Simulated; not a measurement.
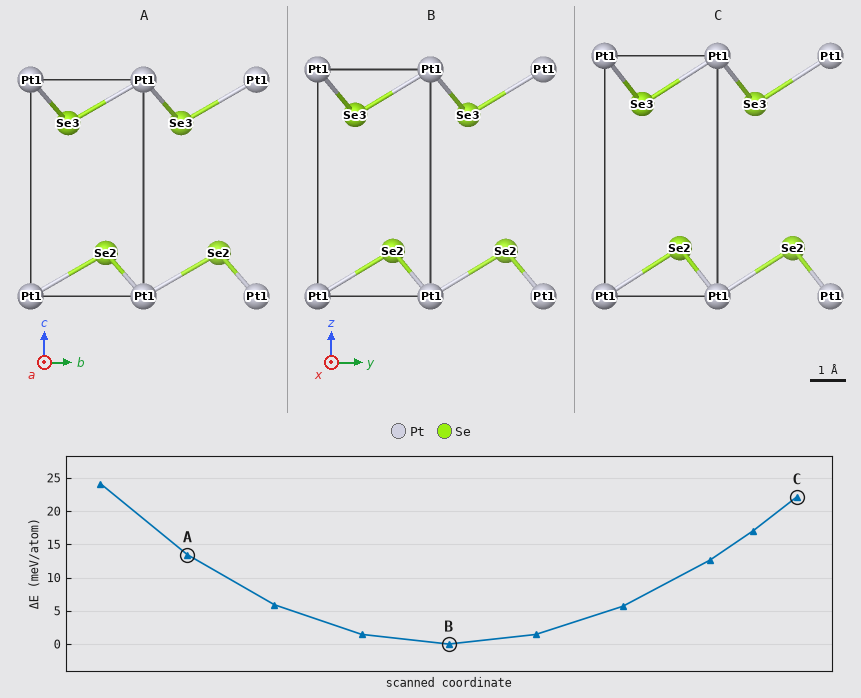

Frames of a one-coordinate scan of crystalline PtSe2 (P-3m1). x, y and z are the Cartesian axes of the input. Style: ball-and-stick. Shown: the cell of the calculation, repeated 2 × 2 × 1 with one cell outlined, along the a axis.

These are results of DFT PBE, scalar-relativistic, plane waves, PAW, not measurements. (plane-wave cutoff 420 eV; k-point mesh 12 × 12 × 4; occupations gaussian; smearing width 0.05 eV; no spin polarisation). Energies (free energies at the smearing named) are counted from the relaxed crystal.

**What is being scanned?**

The cell is strained along z alone, with the atoms kept at their fractional coordinates. In the frames the strain is −0.045 (A), 0.00 (B), 0.06 (C). Of the computed points the lowest is at the strain 0.00, 0.0 meV/atom. At the ends of the scan the energy is 24.1 meV/atom (−0.06) and 22.1 meV/atom (0.06). The curvature at zero strain, (1/V) d²E/dε², is about 78 GPa; it is C₃₃ with clamped ions. The distortion keeps the space group P-3m1. At the strain −0.06 the cell of the drawing goes c 6.527 → 6.135 Å.

Limits of the set-up: without a dispersion correction the spacing of layers or molecules that only dispersion holds together is unreliable.

Time and hardware: 10 of the runs behind this (PBE single point; inputs of 3 atoms) took 6.8 to 9.5 s of wall time each (median 7.1 s), on one thread of Intel Xeon Platinum 8259CL (Skylake/Cascade Lake). Launch command: `dft run input.yaml --threads 1 --pin off --max-ram 2560MiB --backend cpu --events-out ev --progress --plain --runs-dir out`. The hosts were shared, and the program was a development build.
